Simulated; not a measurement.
## Run report: FeSi2, band-structure calculation (part 1 of 2)

The run: band-structure calculation of FeSi2 (24 atoms in the cell). Method and program: DFT PBEsol, scalar-relativistic, plane waves, PAW, no spin polarisation.

The structure derives from an entry of the Crystallography Open Database. Figures and captions count atoms from 1; the log counts them from 0 in places.

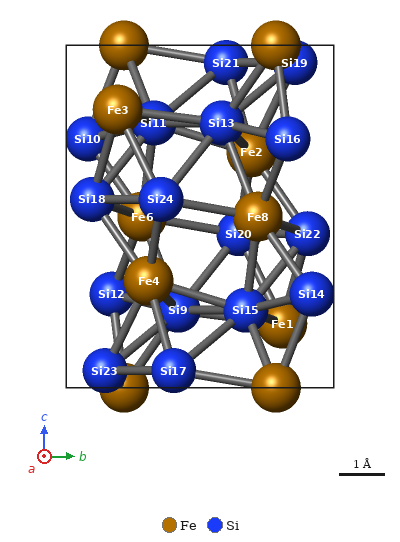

Figure 1. The structure (ball-and-stick view of the cell of the calculation, along the a axis; atoms are numbered from 1 in the order of the input). An atom can appear more than once, as a periodic image. Near neighbours in the periodic cell (some may lie outside the picture): Fe has 8 Si at 2.31 to 2.40 Å; Si has 4 Fe at 2.31 to 2.40 Å and 5 Si at 2.44 to 2.56 Å.

### Summary

- outcome: converged
- space group (tolerance 0.01 Å): Cmce (64)
- electrons treated: 192
- free energy: −45548.2012 eV
- Fermi energy: 14.133 eV
- gap on the k-point mesh: 0.75 eV
- gap on the band path: 0.74 eV
- pressure: −0.02 GPa
- largest force (length of the vector): 0.004 eV/Å
- hardware: 8 threads of Intel Xeon (Sapphire Rapids), 64 GiB of memory available, shared host
- wall time: 62 s (CPU time 7.9 min)
- peak memory: 4.3 GiB

### Input file
```yaml
crystal:
  lattice:
    - [4.8914921498, -3.8540653859, 0.0]
    - [4.8914921498, 3.8540653859, 0.0]
    - [0.0, 0.0, 7.7457231721]
  atoms:
    - { symbol: Fe, position: [0.1922064673, 0.8077935327, 0.1873723961] }
    - { symbol: Fe, position: [0.3077935327, 0.6922064673, 0.6873723961] }
    - { symbol: Fe, position: [0.8077935327, 0.1922064673, 0.8126276039] }
    - { symbol: Fe, position: [0.6922064673, 0.3077935327, 0.3126276039] }
    - { symbol: Fe, position: [0.2161237842, 0.2161237842, 0.0] }
    - { symbol: Fe, position: [0.2838762158, 0.2838762158, 0.5] }
    - { symbol: Fe, position: [0.7838762158, 0.7838762158, 0.0] }
    - { symbol: Fe, position: [0.7161237842, 0.7161237842, 0.5] }
    - { symbol: Si, position: [0.3285762922, 0.418438706, 0.2266187178] }
    - { symbol: Si, position: [0.1714237078, 0.081561294, 0.7266187178] }
    - { symbol: Si, position: [0.418438706, 0.3285762922, 0.7733812822] }
    - { symbol: Si, position: [0.081561294, 0.1714237078, 0.2733812822] }
    - { symbol: Si, position: [0.6714237078, 0.581561294, 0.7733812822] }
    - { symbol: Si, position: [0.8285762922, 0.918438706, 0.2733812822] }
    - { symbol: Si, position: [0.581561294, 0.6714237078, 0.2266187178] }
    - { symbol: Si, position: [0.918438706, 0.8285762922, 0.7266187178] }
    - { symbol: Si, position: [0.8546595167, 0.4020610879, 0.0501309794] }
    - { symbol: Si, position: [0.6453404833, 0.0979389121, 0.5501309794] }
    - { symbol: Si, position: [0.4020610879, 0.8546595167, 0.9498690206] }
    - { symbol: Si, position: [0.0979389121, 0.6453404833, 0.4498690206] }
    - { symbol: Si, position: [0.1453404833, 0.5979389121, 0.9498690206] }
    - { symbol: Si, position: [0.3546595167, 0.9020610879, 0.4498690206] }
    - { symbol: Si, position: [0.5979389121, 0.1453404833, 0.0501309794] }
    - { symbol: Si, position: [0.9020610879, 0.3546595167, 0.5501309794] }
basis:
  ecutwfc: 420
kpoints:
  mp_grid: { grid: [6, 6, 4] }
  band_path:
    path:
      - [[0.0, 0.0, 0.0], [0.5, 0.5, 0.0], [0.40520133, 0.59479867, 0.0]]
      - [[-0.40520133, 0.40520133, 0.0], [0.0, 0.0, 0.0], [0.0, 0.0, 0.5], [-0.40520133, 0.40520133, 0.5]]
      - [[0.40520133, 0.59479867, 0.5], [0.5, 0.5, 0.5], [0.5, 0.5, 0.0]]
      - [[0.0, 0.0, 0.0], [0.0, 0.5, 0.0], [0.0, 0.5, 0.5], [0.0, 0.0, 0.5], [0.5, 0.5, 0.5]]
    npoints: 10
hamiltonian:
  xc: pbesol
scf:
  occupations: { method: gaussian, width: 0.02 }
  n_extra_bands: 60
output:
  forces: true
  stress: true
  eigenvalues: true
  populations: true
  dos: { projected: true, de: 0.02, nscf_kmesh: { grid: [9, 9, 6] } }
  bader: false
  write_density: true
  write_potential: true
  elf: true
  volumetric_format: npy
```

Command:
```bash
dft run input.yaml --threads 8 --pin off --max-ram 22528MiB --backend cpu --events-out ev --progress --plain --runs-dir out
```

### Output
```
scf.n_extra_bands = 60 over 96 filled bands (N_el = 192.0): the run solves 156 bands
Engine: dft, x86_64-unknown-linux-gnu
Pseudopotentials: kind: paw
Pseudopotential: Fe, paw, valence charge 16, recommended cutoff 420 eV (normal), Fe.paw
Pseudopotential: Si, paw, valence charge 4, recommended cutoff 420 eV (normal), Si.paw
Functional definition: PBEsol
  exchange = pbesol_x
  correlation = pbesol_c
Crystal: 24 atoms, lattice volume = 292.047 Å³
Basis set: ecut = 420 eV, 5733 PW (Γ), exchange–correlation on 90×90×108 points (8 copies of the dense FFT grid, shifted against one another)
Bands: 156, of which v1, the nominal top of the filled ones, is band 96 counted from 1 (95 counted from 0)
Symmetry: 8 space group operations
Space group: Cmce (ITA 64), of the structure as read, at distance tolerance 6.6e-5 Å
k-points: 39 of 144
Non-local potential: Fe, projectors of the file, l = 0: 3, l = 1: 2, l = 2: 3, l = 3: 1
Non-local potential: Si, projectors of the file, l = 0: 2, l = 1: 2, l = 2: 2
PAW form: soft (Blöchl's): semilocal exchange-correlation on the pseudo side does not see the compensation charge
PAW frozen core: Fe, regenerated for the run's functional, and the local potential with it (the file was generated under x = pbe(κ = 0.804, μ = 0.2195149727645171), c = pbe(β = 0.06672455060314922))
PAW frozen core: Si, regenerated for the run's functional, and the local potential with it (the file was generated under x = pbe(κ = 0.804, μ = 0.2195149727645171), c = pbe(β = 0.06672455060314922))
PAW one-centre angular grid: Fe, 590 points (default); XC on 64 Gauss nodes
PAW one-centre angular grid: Si, 110 points (default); XC on 64 Gauss nodes
Initial density: superposition of atomic densities (neutral atoms: chi_scale 0, normalization atom), corrected by the library's trained network
Initial wavefunctions: pseudopotential atomic-orbital guess
Functional: x = pbesol(κ = 0.804, μ = 0.12345679012345678), c = pbesol(β = 0.046)
SCF iter   1: F=—  HF=-45548.397550 eV  |F-HF|=—  |Δ(HF+E_count)|=         —  Δρ=2.71e-2  dr2=1.79e0  ethr=1.77e-3  ⟨swp⟩=5.8  Hψ=26305  notcnv=0  defer=609
preconditioner: auto → Resta (q_TF=auto, 2.544 Å⁻¹)  ε∞=7.1  [insulator: Δε(μ)=0.859 eV  Ē_g=9.933 eV  σ=0.020 eV  W_gap=1.00  n_scr=74 (ndim 8)  ℏωp=24.6 eV  f_vac=0.000  D(μ)=0.00/eV (n_scr^D=0)  ε∞_Penn≈7.1]
SCF iter   2: F=—  HF=-45548.234029 eV  |F-HF|=—  |Δ(HF+E_count)|=   1.64e-1  Δρ=1.08e-2  dr2=3.31e-1  ethr=9.33e-4  ⟨swp⟩=2.0  Hψ=7277  notcnv=0  defer=2081
SCF iter   3: F=—  HF=-45548.201688 eV  |F-HF|=—  |Δ(HF+E_count)|=   3.23e-2  Δρ=9.95e-4  dr2=4.32e-3  ethr=1.73e-4  ⟨swp⟩=2.0  Hψ=5735  notcnv=0  defer=2083
SCF iter   4: F=—  HF=-45548.201164 eV  |F-HF|=—  |Δ(HF+E_count)|=   5.24e-4  Δρ=1.61e-4  dr2=7.58e-5  ethr=2.25e-6  ⟨swp⟩=2.0  Hψ=6396  notcnv=0  defer=2083
SCF iter   5: F=—  HF=-45548.201203 eV  |F-HF|=—  |Δ(HF+E_count)|=   3.83e-5  Δρ=7.51e-5  dr2=9.53e-6  ethr=3.95e-8  ⟨swp⟩=2.0  Hψ=6704  notcnv=0  defer=2083
SCF iter   6: F=—  HF=-45548.201200 eV  |F-HF|=—  |Δ(HF+E_count)|=   2.22e-6  Δρ=1.99e-5  dr2=1.10e-6  ethr=4.96e-9  ⟨swp⟩=2.6  Hψ=7771  notcnv=0  defer=2083
SCF iter   7: F=-45548.201200 eV  HF=-45548.201200 eV  |F-HF|=4.54e-8  |Δ(HF+E_count)|=   2.39e-9  Δρ=6.18e-6  dr2=7.61e-8  ethr=5.21e-11  ⟨swp⟩=13.9  Hψ=48788  notcnv=0
SCF 1 converged in 7 iterations: F = -45548.201200 eV  dr2 = 7.61e-8
  greatest PAW one-centre occupation: 1.000 electrons in one spin orbital (limit 2), on the Fe atom at site 7 (counted from 0), in its partial waves of l = 0
NSCF: frozen V_eff on 114 k-points
NSCF: frozen V_eff on 100 k-points
SCF converged after 7 iterations
Free energy (F): -45548.201200 eV
Harris-Foulkes:  -45548.201200 eV  (|F-HF|=4.54e-8)
Internal energy: -45548.201200 eV  (E = F + TS)
E sigma→0 (E₀):  -45548.201200 eV
Fermi energy:    14.132841 eV
--- Per-component energies (eV) ---
  E_band       = -1777.967436
  E_kinetic    = 3589.891365
  E_local      = -24225.566780  (includes V_loc(G=0)·N_el)
  E_nonlocal   = 2103.031356
  E_hartree    = 10587.145390
  E_xc         = -1866.168324
  E_vxc        = -2032.960578  (∫ρ·V_xc dr)
  E_paw        = -18640.571934  (= ΣΔE_a)
  E_vpaw       = -2386.683553  (= ΣTr[D̂ρ^β])
  E_aug_tail   = 0.007179  (compensation charges beyond the density's cutoff)
  E_ewald      = -17097.908037
  E_core_change = 1.938584  (= ΣΔE_core)
  E_smearing   = -0.000000  (= −TS)
  E_closure    = 0.000000  (closes the sum)
  Σ components = -45548.201200   (vs F -45548.201200, Δ=0.00e0)
--- Forces (eV/Å), atoms counted from 1 ---
  atom   1  Fe    -0.00000000     0.00237396     0.00335560
  atom   2  Fe     0.00000000    -0.00237396     0.00335560
  atom   3  Fe     0.00000000    -0.00237396    -0.00335560
  atom   4  Fe     0.00000000     0.00237396    -0.00335560
  atom   5  Fe    -0.00103120     0.00000000     0.00000000
  atom   6  Fe     0.00103120    -0.00000000    -0.00000000
  atom   7  Fe     0.00103120     0.00000000    -0.00000000
  atom   8  Fe    -0.00103120     0.00000000     0.00000000
  atom   9  Si     0.00288631    -0.00028689    -0.00047365
  atom  10  Si    -0.00288631     0.00028689    -0.00047365
  atom  11  Si     0.00288631     0.00028689     0.00047365
  atom  12  Si    -0.00288631    -0.00028689     0.00047365
  atom  13  Si    -0.00288631     0.00028689     0.00047365
  atom  14  Si     0.00288631    -0.00028689     0.00047365
  atom  15  Si    -0.00288631    -0.00028689    -0.00047365
  atom  16  Si     0.00288631     0.00028689    -0.00047365
  atom  17  Si     0.00126205     0.00056402     0.00189250
  atom  18  Si    -0.00126205    -0.00056402     0.00189250
  atom  19  Si     0.00126205    -0.00056402    -0.00189250
  atom  20  Si    -0.00126205     0.00056402    -0.00189250
  atom  21  Si    -0.00126205    -0.00056402    -0.00189250
  atom  22  Si     0.00126205     0.00056402    -0.00189250
  atom  23  Si    -0.00126205     0.00056402     0.00189250
  atom  24  Si     0.00126205    -0.00056402     0.00189250
  max |Σ_I F_I| component: 1.56e-17 eV/Å
--- Stress (GPa, compression-positive) ---
       -0.022656      -0.000000       0.000000
       -0.000000      -0.015701       0.000000
        0.000000       0.000000      -0.007428
  P = ⅓ Tr σ = -0.0153 GPa (-0.153 kbar)
--- Band table (eV; the first three rows and the last of 39) ---
  k-point 0: bands = ["-72.4903", "-72.4902", "-72.4902", "-72.4902", "-72.4498", "-72.4498", "-72.4497", "-72.4497", "-38.9005", "-38.9002", "-38.8996", "-38.8992", "-38.8928", "-38.8917", "-38.8916", "-38.8914", "-38.7205", "-38.7202", "-38.7201", "-38.7198", "-38.6036", "-38.6036", "-38.6000", "-38.5988", "-38.5845", "-38.5833", "-38.5716", "-38.5707", "-38.5659", "-38.5657", "-38.5580", "-38.5576", "0.1616", "2.3409", "2.4229", "3.5831", "3.6658", "3.8091", "4.4424", "5.2350", "5.2893", "5.3514", "5.5227", "5.6704", "6.3374", "6.3780", "6.9478", "7.2907", "7.4427", "7.8125", "7.8949", "8.2474", "8.5403", "8.9866", "9.2054", "9.2311", "9.8973", "10.2445", "10.2622", "10.4535", "10.6554", "10.6840", "10.7846", "10.9518", "11.0715", "11.1456", "11.2539", "11.2609", "11.5851", "11.6561", "11.7420", "11.8427", "11.8530", "11.8713", "11.9678", "12.0079", "12.0379", "12.1439", "12.1600", "12.2953", "12.3683", "12.4180", "12.4519", "12.4680", "12.4993", "12.5688", "12.7536", "12.8470", "12.9417", "12.9490", "12.9898", "13.1448", "13.1489", "13.3953", "13.4247", "13.5703", "14.5557", "14.6535", "14.8033", "14.8061", "15.4684", "15.5438", "15.6105", "15.9803", "16.1687", "16.2841", "16.4325", "16.6607", "16.7780", "16.9647", "17.0954", "17.0961", "17.1323", "17.1957", "17.7522", "17.7815", "17.7958", "18.0785", "18.1553", "18.2083", "18.4757", "18.5186", "18.9027", "18.9072", "19.0770", "19.0966", "19.3284", "19.4763", "19.7326", "20.3340", "20.4096", "20.4972", "20.5569", "20.8995", "20.9598", "21.1216", "21.2305", "21.4029", "21.5661", "21.5898", "22.3989", "22.6676", "23.1704", "23.2864", "23.5119", "23.5476", "23.6436", "23.6638", "23.7966", "24.3394", "24.3833", "24.7689", "24.7740", "24.8977", "24.9776", "25.0228"]
```
